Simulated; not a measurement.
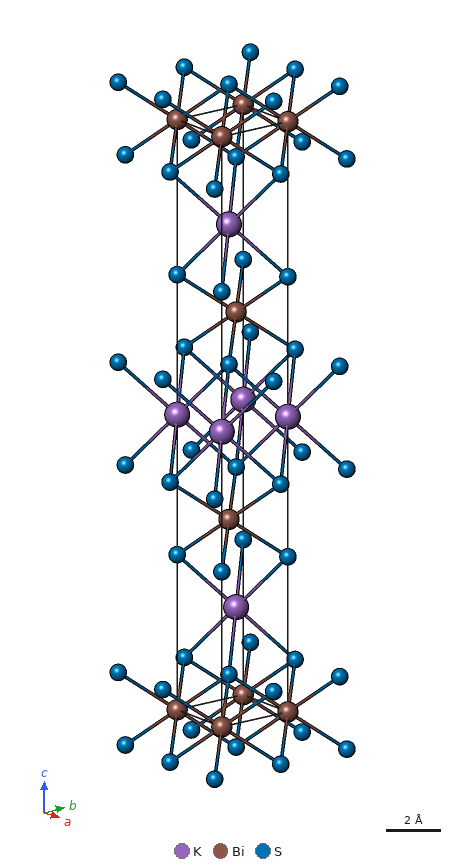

The image is a ball-and-stick drawing of a crystal, viewed slightly off an axis. Thin lines show the conventional unit cell, with boundary atoms drawn in all their periodic places. Some neighbours outside the box are added.

KBiS$_{2}$, space group R-3m (No. 166), a = 4.16 Å, b = 4.16 Å, c = 22.34 Å, α = 90.00°, β = 90.00°, γ = 120.00°.

The calculation used DFT PBE, scalar-relativistic, plane waves, PAW, with plane-wave cutoff 420 eV, k-points about 0.20 Å⁻¹ apart, Gaussian smearing of 0.02 eV, no spin polarisation.

> Is it conducting or gapped at this level?

A semiconductor at this level, with a gap of 1.44 eV, indirect; the smallest direct gap is 1.77 eV.

> Would the cell expand or shrink if it could?

The computed pressure is 0.0 GPa, close to zero.

Starting structure: a structure based on an entry of the Crystallography Open Database. Earlier steps of the study may have refined or changed the cell and positions. A calculation with the program used it as input.

Time and hardware: the PBE single point behind this (4 atoms in its input) took 27 s of wall time on one thread (processor not recorded). The program was a development build.
